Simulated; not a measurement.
```cif
data_structure
_symmetry_space_group_name_H-M 'P 1'
_symmetry_Int_Tables_number 1
_cell_length_a 3.3419
_cell_length_b 3.3419
_cell_length_c 6.1391
_cell_angle_alpha 90.000
_cell_angle_beta 90.000
_cell_angle_gamma 90.000
_cell_volume 68.56
loop_
_atom_site_label
_atom_site_type_symbol
_atom_site_fract_x
_atom_site_fract_y
_atom_site_fract_z
_atom_site_occupancy
Ti1 Ti 0.00000 0.50000 0.86450 1
Ti2 Ti 0.50000 0.00000 0.13550 1
Au1 Au 0.00000 0.50000 0.36034 1
Au2 Au 0.50000 0.00000 0.63966 1
```

Space group P4/nmm; a structure from a database of computed crystals, not necessarily the ambient phase; changed on purpose from its base cell (functional PBEsol, strained and moved within the space group); computed pressure about −6 GPa in this cell; computed without spin polarisation.

Computed with an electronic-structure code, DFT PBEsol, scalar-relativistic, plane waves, PAW.

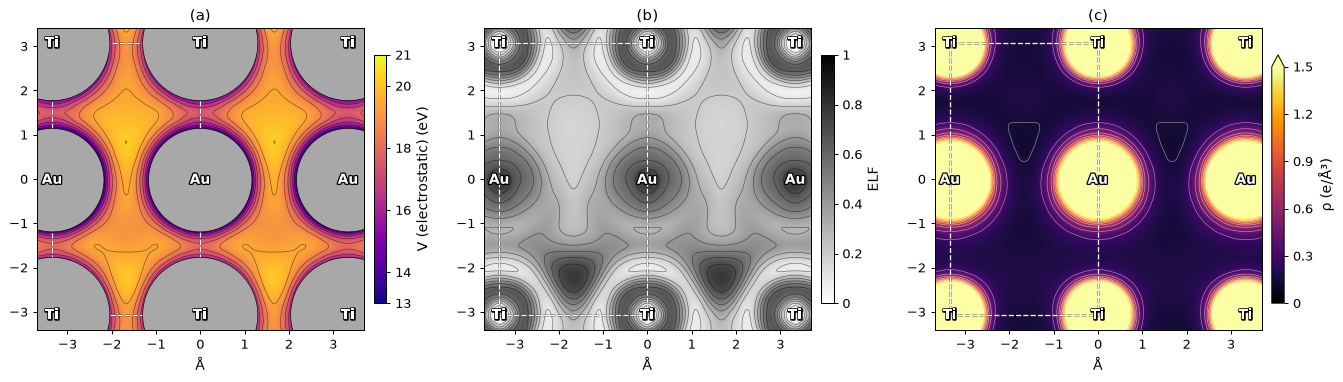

TiAu. (a) electrostatic potential energy of an electron; (b) electron localisation function; (c) valence pseudo-density on the (010) plane of the conventional cell. Grey discs cover the atomic cores in the potential map.

> Describe what can be read from this map.

- The plane passes through Ti and Au nuclei.
- Ti–Au (3.04 Å): the density is about 0.22 e/Å³ at the midpoint, with its minimum of 0.2 e/Å³ about 1.3 Å from Ti; the ELF is about 0.35 at the midpoint.
- Ti–Au (3.10 Å): the density is about 0.19 e/Å³ at the midpoint, with its minimum of 0.16 e/Å³ about 1.4 Å from Ti; the ELF is about 0.25 at the midpoint; no shared electron pair shows on this line.
- Between the atoms the lowest density in this plane is 0.14 e/Å³.
- The ELF has a maximum of about 0.80 in the space between the atoms, 1.9 Å from four Ti atoms, on no atom or two-centre bond.
- The features right at Ti and Au lie inside the PAW spheres, where the map follows smoothed inner orbitals and isn't to be read closely.
- Outside the cores the potential energy rises away from the atoms and is highest about 1.9 Å from the nearest atoms; its zero is arbitrary.

> Metal or insulator at this level of theory?

It has no gap at the Fermi level at this level of theory.

Time and hardware: the PBEsol single point behind this (4 atoms in its input) took 44 s of wall time on one thread (processor not recorded). The command was `dft run input.yaml --threads 1 --pin off --max-ram 1331MiB --backend cpu --events-out ev --progress --plain --runs-dir out`. The program was a development build.
